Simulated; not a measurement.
# Ga4N4F: geometry relaxation (part 1 of 4)

System: Ga4N4F (slab, 9 atoms in the cell).
Method: DFT PBEsol, scalar-relativistic, plane waves, PAW, spin-polarised.

The structure derives from an entry of the Crystallography Open Database. The input holds or restrains some coordinates. It belongs to a series of runs on one base structure; here: F put at a bridge N-Ga site.

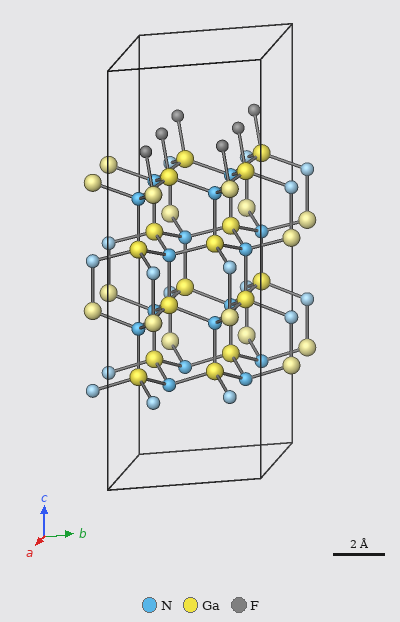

The structure as given in the input (ball-and-stick view of the 2 × 2 repeat of the cell, with the vacuum cut short, seen slightly off an axis; neighbours outside the cell are drawn fainter). An atom can appear more than once, as a periodic image. Near neighbours in the periodic cell (some may lie outside the picture): N has 3 Ga at 1.95 Å; Ga has 4 N at 1.92 to 2.05 Å; N has 4 Ga at 1.92 to 2.05 Å; Ga has 1 F at 1.79 Å and 3 N at 1.92 Å; F has 1 Ga at 1.79 Å.

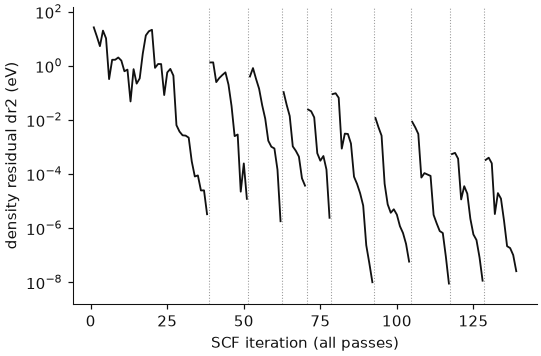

Convergence of the self-consistent field: density residual dr2 against the SCF iteration. The dotted lines part the SCF passes of the relaxation: geometry steps, rejected trials and re-solves on a re-selected basis. The 10 passes take 8 to 38 iterations each, 139 in all.

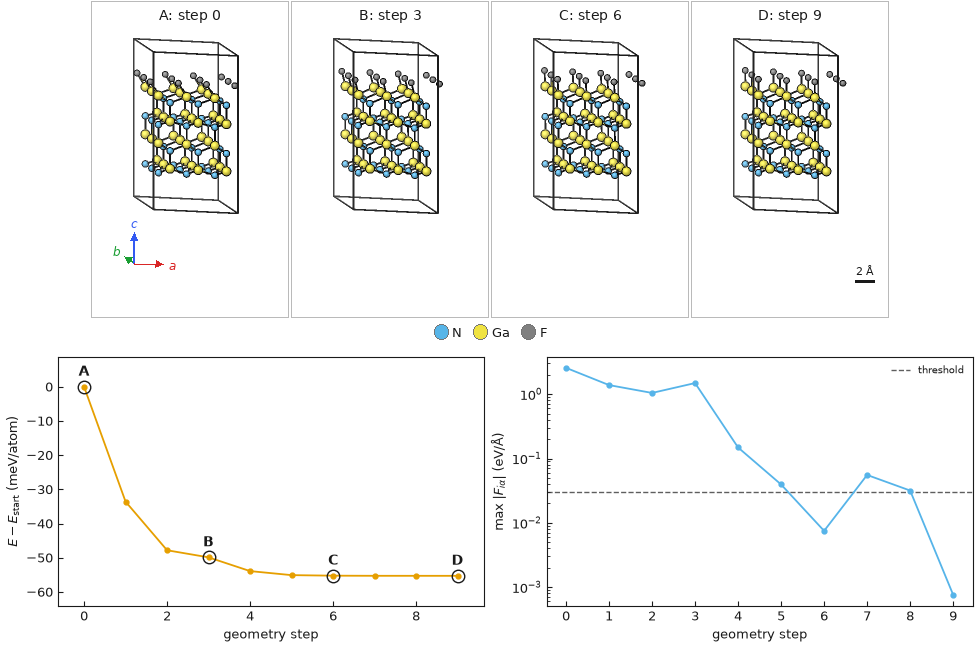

Frames of the restrained relaxation (ball-and-stick view of the 3 × 3 repeat of the cell, with the vacuum cut short, seen slightly off an axis) above the curves, on which the letters mark them (the first geometry is step 0 here and step 1 in the log).

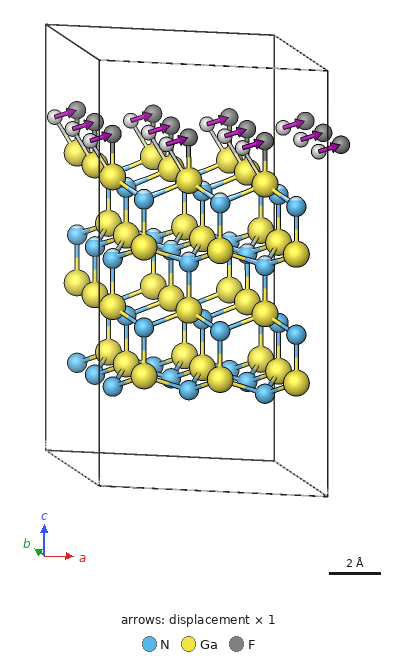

Start (faint) and end (solid) with the displacements as pink arrows, at true length (ball-and-stick view of the 3 × 3 repeat of the cell, with the vacuum cut short, seen slightly off an axis). F9 moves most: 0.94 Å. Largest moves by element: F 0.94 Å, N 0.09 Å, Ga 0.05 Å. The cell doesn't change. Distances before and after: Ga6–N7 2.051 → 1.917 Å, Ga4–N5 2.019 → 1.934 Å, Ga8–F9 1.793 → 1.733 Å, N7–Ga8 1.923 → 1.971 Å. Among the angles that change: N7–Ga8–F9 76.4° → 110.8°, N7–Ga8–F9 119.9° → 111.4°, Ga6–N7–Ga8 107.2° → 111.2°. Over 9 geometry steps the energy falls by 55.3 meV per atom. Largest force component left free by the constraints: 2.6 eV/Å at the start, 0.00076 eV/Å at the end. (Atoms are counted from 1 in the order of the input.)

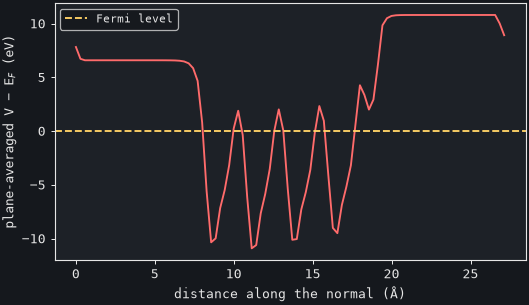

Plane average of the electrostatic potential energy of an electron across the cell, from the Fermi level. The vacuum level lies 10.79 eV above the Fermi level on the upper side and 6.58 eV on the lower.

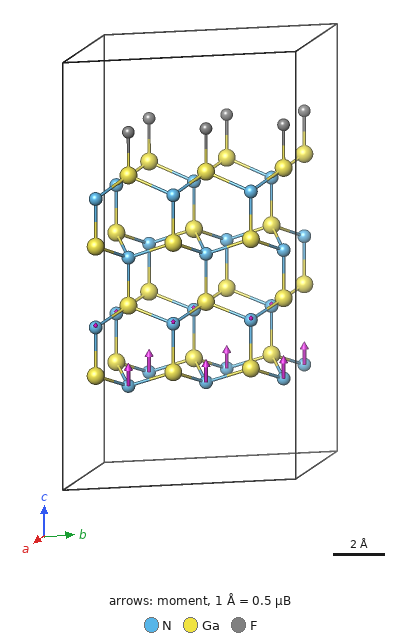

Magnetic moments of the sites as pink arrows (ball-and-stick view of the 2 × 3 repeat of the cell, with the vacuum cut short, seen slightly off an axis); small moments hardly show. The run is collinear, so the axis drawn is arbitrary. Site moments: N1 (0.47 μB); N3 (0.10 μB). They are counted near the atoms and needn't add up to the moment of the cell. Atoms are counted from 1 in the order of the input.

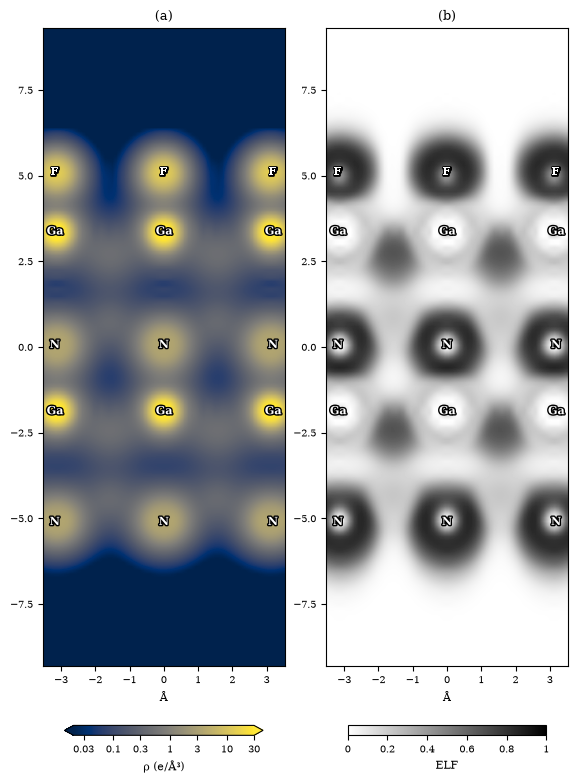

(a) valence pseudo-density; (b) electron localisation function on the (010) plane of the calculation cell, a cut from vacuum to vacuum. The section cuts through N, Ga and F sites. Ga–F (1.73 Å): ρ at the midpoint is about 1 e/Å³; the ELF is about 0.40 at the midpoint (no shared pair; the contact is polar). Ga–N (1.93 Å): ρ is about 0.78 e/Å³ halfway; the ELF is about 0.50 at the midpoint. Ga–N (1.93 Å): ρ at the midpoint is about 0.78 e/Å³; the ELF is about 0.50 at the midpoint. The density dies away to nearly zero in the vacuum. The plotted fields are those of the smooth pseudo-waves, so they aren't physical inside the PAW spheres.

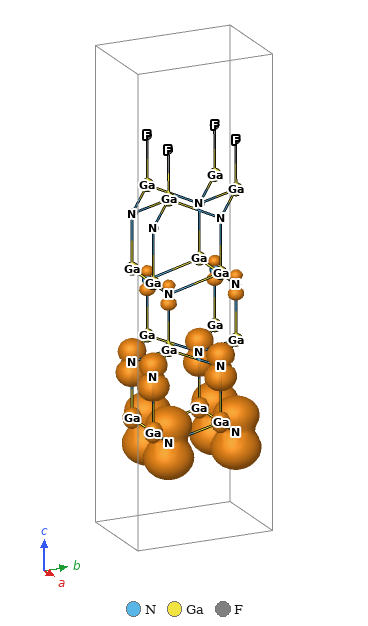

Isosurface of the spin density (up minus down) at +0.03 e/Å³ (orange), seen slightly off an axis. Sticks mark near contacts. The largest spin moments sit on N: +0.5 μB in one cell of 9 atoms. The cell of the calculation (9 atoms) carries 0.8 μB net.

The input that produced these results follows, with the program's output.

The input:
```yaml
crystal:
  lattice:
    - [3.1825784922, 0.0, 0.0]
    - [-1.5912892461, 2.7561938238, 0.0]
    - [0.0, 0.0, 27.4179595832]
  atoms:
    - { symbol: "N", position: [0.3333333333, 0.6666666667, 0.3100157754] }
    - { symbol: Ga, position: [0.6666666667, 0.3333333333, 0.3333515916] }
    - { symbol: "N", position: [0.6666666667, 0.3333333333, 0.404578357] }
    - { symbol: Ga, position: [0.3333333333, 0.6666666667, 0.4279141731] }
    - { symbol: "N", position: [0.3333333333, 0.6666666667, 0.5015474984] }
    - { symbol: Ga, position: [0.6666666667, 0.3333333333, 0.5217419652] }
    - { symbol: "N", position: [0.6666666667, 0.3333333333, 0.5965440638] }
    - { symbol: Ga, position: [0.3333333333, 0.6666666667, 0.617260617] }
    - { symbol: F, position: [0.0, 0.5, 0.673428181], spin: 1.0 }
basis:
  ecutwfc: 420
kpoints:
  mp_grid: { grid: [9, 9, 1] }
hamiltonian:
  xc: pbesol
scf:
  occupations: { method: gaussian, width: 0.05 }
output:
  forces: true
  eigenvalues: true
  populations: true
  write_density: true
  write_potential: true
  elf: true
  volumetric_format: npy
magnetization:
  spin_polarized: true
relax:
  adjacent_minimum: "off"
  f_tol: 0.03
  max_steps: 70
  constraints: [{ sites: [0, 1, 2, 3] }]
efield:
  axis: 3
  dipole_correction: true
  ramp_width: 0.04
```

Command:
```bash
dft run input.yaml --threads 2 --pin off --max-ram 5120MiB --backend cpu --events-out ev --progress --plain --runs-dir out
```

Output:
```
Engine: dft, x86_64-unknown-linux-gnu
Pseudopotentials: kind: paw
Pseudopotential: N, paw, valence charge 5, recommended cutoff 420 eV (normal), N.paw
Pseudopotential: Ga, paw, valence charge 13, recommended cutoff 420 eV (normal), Ga.paw
Pseudopotential: F, paw, valence charge 7, recommended cutoff 420 eV (normal), F.paw
Functional definition: PBEsol
  exchange = pbesol_x
  correlation = pbesol_c
Crystal: 9 atoms, lattice volume = 240.505 Å³
Basis set: ecut = 420 eV, 4723 PW (Γ), exchange–correlation on 48×48×384 points (8 copies of the dense FFT grid, shifted against one another)
Bands: 49, of which v1, the nominal top of the filled ones, is band 40 counted from 1 (39 counted from 0)
Symmetry: 2 space group operations
k-points: 25 of 81 (time reversal used)
Non-local potential: N, projectors of the file, l = 0: 2, l = 1: 2, l = 2: 1
Non-local potential: Ga, projectors of the file, l = 0: 2, l = 1: 2, l = 2: 3, l = 3: 1
Non-local potential: F, projectors of the file, l = 0: 2, l = 1: 2, l = 2: 1
PAW form: soft (Blöchl's): semilocal exchange-correlation on the pseudo side does not see the compensation charge
PAW frozen core: N, regenerated for the run's functional, and the local potential with it (the file was generated under x = pbe(κ = 0.804, μ = 0.2195149727645171), c = pbe(β = 0.06672455060314922))
PAW frozen core: Ga, regenerated for the run's functional, and the local potential with it (the file was generated under x = pbe(κ = 0.804, μ = 0.2195149727645171), c = pbe(β = 0.06672455060314922))
PAW frozen core: F, regenerated for the run's functional, and the local potential with it (the file was generated under x = pbe(κ = 0.804, μ = 0.2195149727645171), c = pbe(β = 0.06672455060314922))
PAW one-centre angular grid: N, 110 points (default); XC on 64 Gauss nodes
PAW one-centre angular grid: Ga, 590 points (default); XC on 64 Gauss nodes
PAW one-centre angular grid: F, 110 points (default); XC on 64 Gauss nodes
Initial density: superposition of atomic densities (neutral atoms: chi_scale 0, normalization atom)
Starting moments: Σ|m| = 1 μB on 1 of 9 sites
Initial wavefunctions: pseudopotential atomic-orbital guess
Functional: x = pbesol(κ = 0.804, μ = 0.12345679012345678), c = pbesol(β = 0.046)
```

The PBEsol relaxation behind this (9 atoms in its input) took 8.5 min of wall time on 2 threads of AMD EPYC 7R43 (Zen 3), with a peak memory of 0.88 GiB. The host was shared, and the program was a development build.
